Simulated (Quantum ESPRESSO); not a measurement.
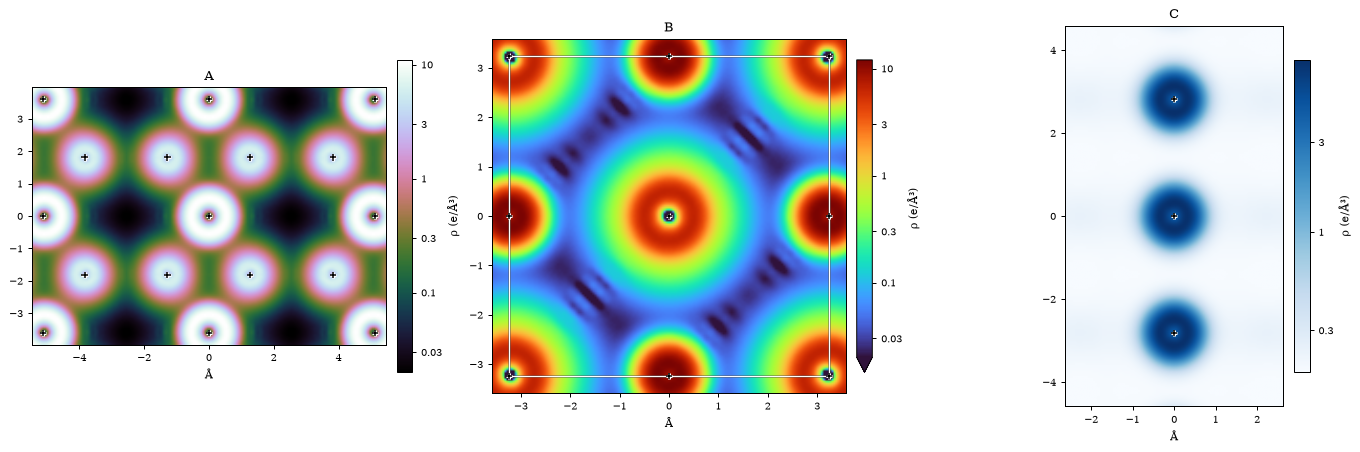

The valence pseudo-density of 3 systems, each on a plane through atoms (crosses mark nuclei in the plane).

Method: Kohn-Sham DFT of a periodic cell, r2SCAN, SG15 PBE 1.2 in Quantum ESPRESSO 7.5.

System 1: HfO₂, the (101) plane of the conventional cell. Space group Fm-3m.

```
Hf O
1.0
     5.11500    0.00000    0.00000
     0.00000    5.11500    0.00000
     0.00000    0.00000    5.11500
Hf O
4 8
Cartesian
  0.0000 0.0000 0.0000
  2.5575 2.5575 0.0000
  2.5575 0.0000 2.5575
  0.0000 2.5575 2.5575
  3.8363 1.2788 1.2788
  1.2788 3.8363 1.2788
  1.2788 1.2788 3.8363
  3.8363 3.8363 3.8363
  1.2788 1.2788 1.2788
  3.8363 3.8363 1.2788
  3.8363 1.2788 3.8363
  1.2788 3.8363 3.8363
```

System 2: NaI, the (001) plane of the conventional cell. Space group Fm-3m.

System 3: Ti, the (100) plane of the conventional cell. Space group P6/mmm; a structure from a database of computed crystals, not necessarily the ambient phase.

```
CELL_PARAMETERS angstrom
4.56737 0.00000 0.00000
-2.28369 3.95546 0.00000
0.00000 0.00000 2.82624
ATOMIC_POSITIONS crystal
Ti 0.66667 0.33333 0.50000
Ti 0.33333 0.66667 0.50000
Ti 0.00000 0.00000 0.00000
```

Question: Match each panel to its system.

Answer: Panel A is system 1, HfO₂: the plane holds Hf and O. Hf–O (2.21 Å): ρ at the midpoint is about 0.58 e/Å³. Panel B is system 2, NaI: the plane holds I and Na. Na–I (3.24 Å): ρ at the midpoint is about 0.12 e/Å³, with its minimum of 0.05 e/Å³ about 1.2 Å from Na. Panel C is system 3, Ti: the plane holds Ti. Ti–Ti (2.83 Å): the density is about 0.19 e/Å³ at the midpoint.

Run times: 3 timed runs behind this (r2SCAN band structure; inputs of 2 to 3 atoms) took 5.5 to 13 min of wall time each, on one thread of Arm Neoverse V1. The hosts were shared with other jobs.
